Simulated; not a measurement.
```xyz
2
Lattice="4.0069 0.0000 0.0000 0.0000 0.0000 -6.7154 -2.0034 3.5528 0.0000" Properties=species:S:1:pos:R:3 pbc="T T T"
Sr   -0.6837    2.3686   -5.0366
Sr    2.6871    1.1843   -1.6789
```

Space group P2₁/m; changed on purpose from its base cell (mode 4 frozen in at -0.700 Å, normal strain along x -0.0233); not relaxed (largest force 0.4 eV/Å).

The calculation used an electronic-structure code, DFT LDA, scalar-relativistic, plane waves, PAW.

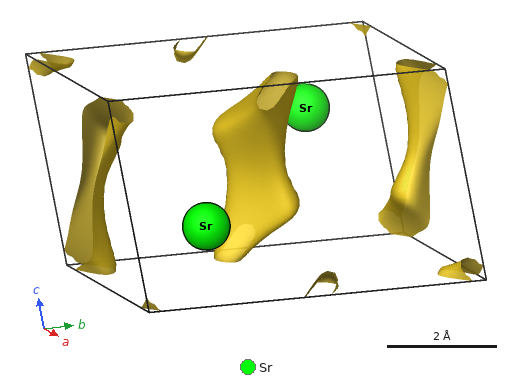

Sr. Isosurface of the electron localisation function at 0.55 (yellow), seen slightly off an axis. Core shells and regions of very low density are left out.

Question: Describe the localisation domains.

Answer: The surface consists of channels that run through the cell in one direction, counted in one cell of 2 atoms. Regions shared between cells count once. There are no localised bonds or lone pairs at this value.

Values along some short contacts:
Sr–Sr (3.62 Å): the ELF is about 0.10 at the midpoint (no localised pair shows between them). Sr–Sr (4.01 Å): the ELF is about 0.15 at the midpoint: no localised pair shows between them.

Question: Does the calculation give a band gap?

Answer: It is metallic or semimetallic at this level of theory: no gap opens.

Time and hardware: the LDA single point behind this (2 atoms in its input) took 24 s of wall time on one thread of Arm Neoverse V2, with a peak memory of 0.61 GiB. Command: `dft run input.yaml --threads 1 --pin off --max-ram 2048MiB --backend cpu --events-out ev --progress --plain --runs-dir out`. The host was shared, so the time is rough. The program was a development build.
